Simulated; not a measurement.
# Single-point calculation of Zr15GeO32 (part 2 of 2)

Zr15GeO32 (defect cell, 48 atoms in the cell); DFT PBE, scalar-relativistic, plane waves, PAW, spin-polarised; cutoff 420 eV, 2×2×2 k-mesh, Gaussian smearing of 0.05 eV, collinear spins. The structure derives from an entry of the Crystallography Open Database.

### The program's output, continued
```
  k-point 0 ↑: bands = ["-37.3825", "-37.3114", "-37.2967", "-37.2913", "-37.2654", "-37.2317", "-37.2253", "-37.2059", "-37.1991", "-37.1905", "-37.1680", "-37.1562", "-37.1131", "-37.0859", "-37.0686", "-15.9102", "-15.8561", "-15.8487", "-15.7613", "-15.7572", "-15.7327", "-15.7146", "-15.7112", "-15.6983", "-15.6824", "-15.6568", "-15.6315", "-15.6262", "-15.5941", "-15.5609", "-15.5494", "-15.5288", "-15.5128", "-15.5016", "-15.4617", "-15.4500", "-15.4413", "-15.4134", "-15.4007", "-15.3592",
      "-15.3491", "-15.3439", "-15.3116", "-15.2985", "-15.2866", "-15.2653", "-15.2535", "-15.2474", "-15.2205", "-15.2152", "-15.2009", "-15.1873", "-15.1755", "-15.1645", "-15.1585", "-15.1344", "-15.1291", "-15.1001", "-15.0881", "-15.0676", "-13.4638", "-13.4456", "-13.3489", "-13.3241", "-13.2861", "-7.5838", "-6.8662", "-6.5982", "-6.5077", "-6.4300", "-6.3937", "-6.3430", "-6.2998", "-6.2893", "-6.2665", "-6.2219", "-6.1645", "-6.1498", "-6.0855", "-6.0410",
      "-6.0135", "-5.8237", "-5.7444", "-5.7073", "-5.6796", "-5.6506", "-5.6414", "-5.6165", "-5.6003", "-5.5441", "-5.5341", "-5.5085", "-5.4856", "-5.4350", "-5.3665", "-5.2894", "-5.1403", "3.1158", "5.3656", "5.3871", "5.4469", "5.5273", "5.5967", "5.8263", "5.8779", "5.9106", "5.9470", "6.0321", "6.0970", "6.1227", "6.1398", "6.1949", "6.2250", "6.2919", "6.3119", "6.3646", "6.3911", "6.4698", "6.5115", "6.5689",
      "6.5914", "6.6531", "6.7080", "6.7651", "6.8328", "6.8400", "6.8706", "6.9435", "6.9890", "7.0871", "7.1505", "7.2609", "7.2798", "7.3539", "7.4308", "7.4960", "7.5599", "7.5696", "7.5912", "7.6624", "7.6793", "7.7425", "7.8355", "7.8535", "7.8883", "7.9679", "8.0179", "8.1249", "8.2134", "8.2466", "8.2649", "8.2707", "8.2812", "8.3582", "8.3993", "8.4089", "8.4577", "8.5434", "8.5947", "8.6035",
      "8.6447", "8.6774", "8.7356", "8.7679", "8.7893", "8.8399", "8.8712", "8.9096", "8.9792", "9.0144", "9.0612", "9.1663", "9.1835", "9.2090", "9.2628", "9.3070", "9.3297", "9.3680", "9.3923", "9.3974", "9.4233", "9.4735", "9.5455", "9.5945", "9.6251", "9.6935", "9.7118", "9.7700", "9.8085", "9.8446", "9.9519", "10.2009", "10.2890", "13.8858", "14.1648", "14.2625", "14.4115", "14.5445", "14.5589", "14.6811",
      "14.7082", "14.7885", "14.8471", "14.8760", "14.9559", "14.9808", "15.1326", "15.2346", "15.2957", "15.3147", "15.3651"]
  k-point 1 ↑: bands = ["-37.3825", "-37.3109", "-37.2964", "-37.2923", "-37.2652", "-37.2321", "-37.2249", "-37.2076", "-37.1968", "-37.1913", "-37.1680", "-37.1562", "-37.1132", "-37.0858", "-37.0686", "-15.8693", "-15.8476", "-15.8161", "-15.7909", "-15.7748", "-15.7613", "-15.7414", "-15.7269", "-15.7049", "-15.6948", "-15.6615", "-15.6542", "-15.6350", "-15.5980", "-15.5898", "-15.5482", "-15.5355", "-15.4860", "-15.4648", "-15.4502", "-15.4278", "-15.4081", "-15.3874", "-15.3740", "-15.3503",
      "-15.3435", "-15.3237", "-15.3099", "-15.2910", "-15.2883", "-15.2654", "-15.2580", "-15.2442", "-15.2377", "-15.2212", "-15.2059", "-15.1896", "-15.1849", "-15.1720", "-15.1664", "-15.1535", "-15.1356", "-15.1222", "-15.0779", "-15.0695", "-13.4638", "-13.4457", "-13.3489", "-13.3241", "-13.2861", "-7.4323", "-7.0143", "-6.6708", "-6.5380", "-6.4421", "-6.3862", "-6.3254", "-6.2892", "-6.2775", "-6.2393", "-6.2225", "-6.1987", "-6.1639", "-6.1203", "-6.0782",
      "-6.0599", "-5.9034", "-5.7596", "-5.6868", "-5.6453", "-5.6078", "-5.5835", "-5.5622", "-5.5409", "-5.4924", "-5.4819", "-5.4648", "-5.4425", "-5.4101", "-5.3778", "-5.3660", "-5.2268", "3.1027", "5.3094", "5.4780", "5.5325", "5.6472", "5.7329", "5.7557", "5.7957", "5.8476", "5.8838", "5.9413", "5.9508", "6.0025", "6.0708", "6.1661", "6.1747", "6.2999", "6.3133", "6.3678", "6.4322", "6.4819", "6.5413", "6.5957",
      "6.6317", "6.6954", "6.7216", "6.7754", "6.8303", "6.9258", "6.9720", "7.0013", "7.0299", "7.0966", "7.1333", "7.2092", "7.2715", "7.2959", "7.3393", "7.3770", "7.4366", "7.5441", "7.6108", "7.6270", "7.6839", "7.7596", "7.7710", "7.9449", "7.9735", "8.0834", "8.1188", "8.1645", "8.2349", "8.2740", "8.2796", "8.3226", "8.3450", "8.3705", "8.4012", "8.4028", "8.4401", "8.4825", "8.5567", "8.6065",
      "8.6939", "8.7725", "8.7983", "8.8435", "8.8595", "8.9118", "8.9261", "8.9815", "8.9966", "9.0245", "9.0922", "9.1245", "9.1396", "9.1880", "9.2211", "9.2411", "9.2918", "9.3009", "9.3112", "9.3137", "9.4248", "9.4843", "9.5355", "9.5851", "9.6614", "9.6721", "9.7100", "9.7583", "9.7643", "9.7855", "9.9655", "10.1155", "10.1566", "13.8579", "14.4065", "14.4191", "14.4622", "14.5392", "14.5801", "14.5931",
      "14.6817", "14.7910", "14.8373", "14.9099", "14.9347", "15.0499", "15.0729", "15.2209", "15.2649", "15.3187", "15.3960"]
  k-point 2 ↑: bands = ["-37.3823", "-37.3115", "-37.2964", "-37.2912", "-37.2654", "-37.2319", "-37.2255", "-37.2081", "-37.1969", "-37.1917", "-37.1673", "-37.1561", "-37.1130", "-37.0858", "-37.0686", "-15.8621", "-15.8272", "-15.8196", "-15.7906", "-15.7855", "-15.7653", "-15.7536", "-15.7265", "-15.7168", "-15.7101", "-15.6801", "-15.6477", "-15.6340", "-15.5990", "-15.5671", "-15.5445", "-15.5098", "-15.5031", "-15.4653", "-15.4418", "-15.4283", "-15.4027", "-15.3983", "-15.3734", "-15.3542",
      "-15.3483", "-15.3224", "-15.2989", "-15.2801", "-15.2746", "-15.2685", "-15.2430", "-15.2387", "-15.2284", "-15.2193", "-15.2116", "-15.1988", "-15.1848", "-15.1792", "-15.1746", "-15.1564", "-15.1294", "-15.1164", "-15.1025", "-15.0777", "-13.4639", "-13.4457", "-13.3489", "-13.3241", "-13.2861", "-7.3905", "-6.8936", "-6.7790", "-6.6383", "-6.5556", "-6.3911", "-6.3252", "-6.2722", "-6.2558", "-6.2301", "-6.2183", "-6.1957", "-6.1366", "-6.0991", "-6.0659",
      "-6.0056", "-5.8626", "-5.7353", "-5.6900", "-5.6732", "-5.6547", "-5.6213", "-5.5869", "-5.5526", "-5.5044", "-5.5006", "-5.4749", "-5.4032", "-5.3971", "-5.3690", "-5.3318", "-5.1969", "3.1039", "5.3848", "5.4574", "5.5813", "5.7257", "5.7473", "5.7979", "5.8487", "5.8641", "5.8980", "5.9241", "5.9905", "6.0243", "6.0700", "6.1124", "6.1671", "6.2167", "6.2611", "6.3211", "6.3635", "6.4245", "6.5132", "6.5246",
      "6.5982", "6.6027", "6.7240", "6.7317", "6.8076", "6.8795", "6.8969", "6.9863", "7.0424", "7.0580", "7.1188", "7.1472", "7.2231", "7.3958", "7.4375", "7.4934", "7.5375", "7.6813", "7.7280", "7.7351", "7.7764", "7.7936", "7.8538", "7.8839", "7.9212", "7.9765", "8.0126", "8.1268", "8.1815", "8.2173", "8.2425", "8.2939", "8.3303", "8.3910", "8.4468", "8.4774", "8.4959", "8.5541", "8.6119", "8.6159",
      "8.6853", "8.7137", "8.7477", "8.8133", "8.8444", "8.8507", "8.8950", "8.9534", "8.9612", "8.9710", "9.0112", "9.0524", "9.1347", "9.1805", "9.2398", "9.2807", "9.3015", "9.3232", "9.3685", "9.4277", "9.4535", "9.4902", "9.5279", "9.5586", "9.5993", "9.6292", "9.7223", "9.8080", "9.8909", "9.9244", "9.9861", "10.0022", "10.1470", "13.8773", "14.1684", "14.2933", "14.5816", "14.5993", "14.6190", "14.6555",
      "14.7171", "14.7439", "14.8030", "14.8910", "15.0040", "15.0649", "15.0994", "15.1716", "15.2123", "15.3063", "15.3517"]
  k-point 7 ↓: bands = ["-37.3822", "-37.3091", "-37.2987", "-37.2897", "-37.2687", "-37.2307", "-37.2252", "-37.2057", "-37.1996", "-37.1912", "-37.1676", "-37.1566", "-37.1128", "-37.0858", "-37.0682", "-15.8885", "-15.8657", "-15.8326", "-15.8128", "-15.7987", "-15.7461", "-15.7294", "-15.7032", "-15.6895", "-15.6693", "-15.6586", "-15.6332", "-15.6036", "-15.5844", "-15.5743", "-15.5461", "-15.5321", "-15.5164", "-15.4995", "-15.4705", "-15.4486", "-15.4241", "-15.3715", "-15.3551", "-15.3488",
      "-15.3337", "-15.3135", "-15.3044", "-15.2840", "-15.2754", "-15.2644", "-15.2569", "-15.2502", "-15.2454", "-15.2222", "-15.2053", "-15.1935", "-15.1786", "-15.1734", "-15.1561", "-15.1401", "-15.1320", "-15.1230", "-15.1080", "-15.0987", "-13.4640", "-13.4459", "-13.3489", "-13.3242", "-13.2861", "-7.3119", "-6.7778", "-6.6413", "-6.6053", "-6.5883", "-6.5377", "-6.4930", "-6.4162", "-6.3477", "-6.2859", "-6.2099", "-6.1551", "-6.1353", "-6.1073", "-6.0615",
      "-5.9921", "-5.8870", "-5.8012", "-5.6738", "-5.6624", "-5.6343", "-5.6079", "-5.5449", "-5.5077", "-5.4901", "-5.4650", "-5.4133", "-5.4078", "-5.3976", "-5.3487", "-5.3024", "-5.1832", "3.0695", "5.3108", "5.4230", "5.5050", "5.5226", "5.6457", "5.7982", "5.8307", "5.9703", "5.9995", "6.0593", "6.0924", "6.1420", "6.1894", "6.2022", "6.2488", "6.2781", "6.3482", "6.4026", "6.4204", "6.4554", "6.5417", "6.5865",
      "6.5957", "6.6630", "6.6946", "6.7833", "6.8149", "6.8391", "6.8678", "6.9872", "7.0180", "7.0671", "7.0857", "7.0991", "7.2215", "7.3143", "7.3406", "7.4092", "7.4549", "7.5028", "7.5610", "7.5778", "7.6938", "7.7571", "7.8157", "7.8383", "7.8912", "7.9248", "7.9843", "8.0218", "8.0815", "8.1807", "8.1926", "8.2760", "8.3357", "8.3448", "8.3714", "8.4400", "8.5013", "8.5662", "8.6050", "8.6970",
      "8.7201", "8.7399", "8.7905", "8.8046", "8.8357", "8.9070", "8.9382", "8.9647", "9.0333", "9.0457", "9.0677", "9.1175", "9.1611", "9.2303", "9.2519", "9.2913", "9.2935", "9.3526", "9.4168", "9.4840", "9.5145", "9.5354", "9.5543", "9.5931", "9.6509", "9.7003", "9.7597", "9.8026", "9.8160", "9.8478", "9.8758", "10.0757", "10.2744", "13.7246", "14.2125", "14.3480", "14.3990", "14.6263", "14.6374", "14.7788",
      "14.8297", "14.8335", "14.8657", "14.9231", "14.9514", "14.9752", "15.0450", "15.1848", "15.2618", "15.3200", "15.3828"]
--- Löwdin populations: 48 sites ---
  site symbol       q [e]    m [muB]
     0     Ge     12.5767     0.0000
     1     Zr     10.5578     0.0000
     2     Zr     10.5695     0.0000
     3     Zr     10.5671     0.0000
     4     Zr     10.5377     0.0000
     5     Zr     10.5566     0.0000
     6     Zr     10.5567     0.0000
     7     Zr     10.5514     0.0000
     8     Zr     10.5473     0.0000
     9     Zr     10.5645     0.0000
    10     Zr     10.5612     0.0000
    11     Zr     10.5573     0.0000
    12     Zr     10.5664     0.0000
    13     Zr     10.5394     0.0000
    14     Zr     10.5638     0.0000
    15     Zr     10.5667     0.0000
    16      O      6.7110    -0.0000
    17      O      6.6923    -0.0000
    18      O      6.6849    -0.0000
    19      O      6.6977    -0.0000
    20      O      6.7141    -0.0000
    21      O      6.6853    -0.0000
    22      O      6.6958    -0.0000
    23      O      6.6905    -0.0000
    24      O      6.6948     0.0000
    25      O      6.6420     0.0000
    26      O      6.6995    -0.0000
    27      O      6.6951    -0.0000
    28      O      6.6818    -0.0000
    29      O      6.7000    -0.0000
    30      O      6.6939    -0.0000
    31      O      6.6887     0.0000
    32      O      6.7061    -0.0000
    33      O      6.6494    -0.0000
    34      O      6.6406    -0.0000
    35      O      6.6395     0.0000
    36      O      6.6429    -0.0000
    37      O      6.6328    -0.0000
    38      O      6.6753    -0.0000
    39      O      6.6525    -0.0000
    40      O      6.6512    -0.0000
    41      O      6.6473    -0.0000
    42      O      6.6272    -0.0000
    43      O      6.6355    -0.0000
    44      O      6.6337    -0.0000
    45      O      6.6582    -0.0000
    46      O      6.6388    -0.0000
    47      O      6.6384    -0.0000
  spilling = 0.004205 (of n_electrons = 386.000000)
--- Band densities, each state counted as filled ---
  window                                       electrons  max residual (eV)  cut levels
  e_range: [-2.3, -1.69]             7.375000 + 7.375000             1.0e-6           0
  e_range: [1.69, 2.3]               1.875000 + 1.875000             1.9e-6           0
  e_range: [1.67, 1.93]              1.000000 + 1.000000             1.9e-6           0
```

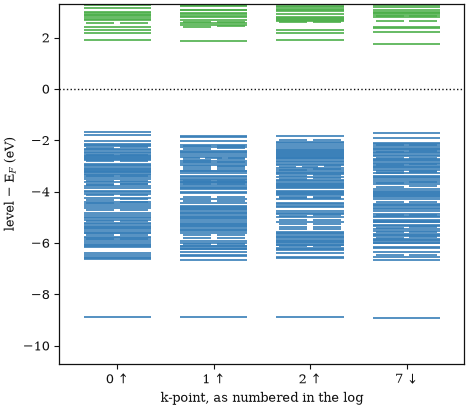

**Figure 1.** Kohn–Sham levels near the Fermi level (dotted) at the few k-points that the log prints; levels within 0.02 eV of each other stand side by side. Among these points the highest filled and lowest empty levels are 3.44 eV apart; the gap on the full mesh, 3.39 eV, has an edge at a point that isn't printed.

Cost: the run behind this (48 atoms in its input, 2 SCF iterations) took 2.8 min on 4 threads of AMD EPYC 9R14 (Zen 4), with a peak memory of 4.1 GiB. Command: `dft run input.yaml --threads 4 --pin off --max-ram 10240MiB --backend cpu --events-out ev --progress --plain --runs-dir out`. The host was shared, and the program was a development build.
